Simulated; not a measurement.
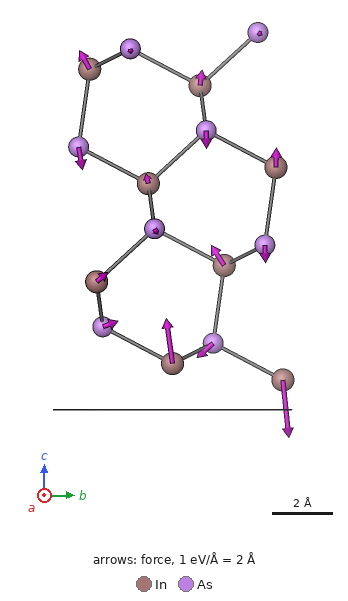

Starting geometry of a slab of composition InAs (cut from the P6_3mc phase) with the computed forces as purple arrows. A ball-and-stick model of the 2 × 1 repeat of the cell, outlined in the plane, without the vacuum (origin shifted), seen along the a axis.

Case: (1 0 1) slab, atoms relaxed. The slab is the (1 0 1) face of InAs.

Method: DFT PBEsol, scalar-relativistic, plane waves, PAW. Settings: plane-wave cutoff 420 eV; k-point mesh 8 × 5 × 1; occupations gaussian; smearing width 0.1 eV; no spin polarisation; dipole correction; atoms relaxed in a fixed cell; force threshold 0.02 eV/Å; at most 60 steps.

Is this structure relaxed? If not, where do the atoms go?

It isn't relaxed: the largest force vector, on an In atom, is 0.99 eV/Å. The final displacements follow the starting forces only in part (cosine between the two patterns 0.59). An In atom moves most relative to the layer's centre: 0.73 Å along the normal (+c). Largest moves by element: In 0.73 Å, As 0.53 Å. The lattice vectors keep their values. Some distances before and after: As–In 2.642 → 2.872 Å, As–In 2.633 → 2.829 Å, As–In 2.633 → 2.717 Å, As–In 2.642 → 2.571 Å. Bond angles that change, for instance: As–In–As 109.7° → 88.9°, In–As–In 109.3° → 90.5°, As–In–As 109.3° → 91.6°. The energy falls by 0.830 eV per cell of the calculation in 9 geometry steps. The largest force component goes from 0.98 to 0.013 eV/Å.

Run time: the PBEsol relaxation behind this (16 atoms in its input) took 26 min on 2 threads of Intel Xeon at 2.7 GHz, with a peak memory of 2.9 GiB. The command was `dft run input.yaml --threads 2 --pin off --max-ram 5120MiB --backend cpu --events-out ev --progress --plain --runs-dir out`. The host was shared, and the program was a development build.
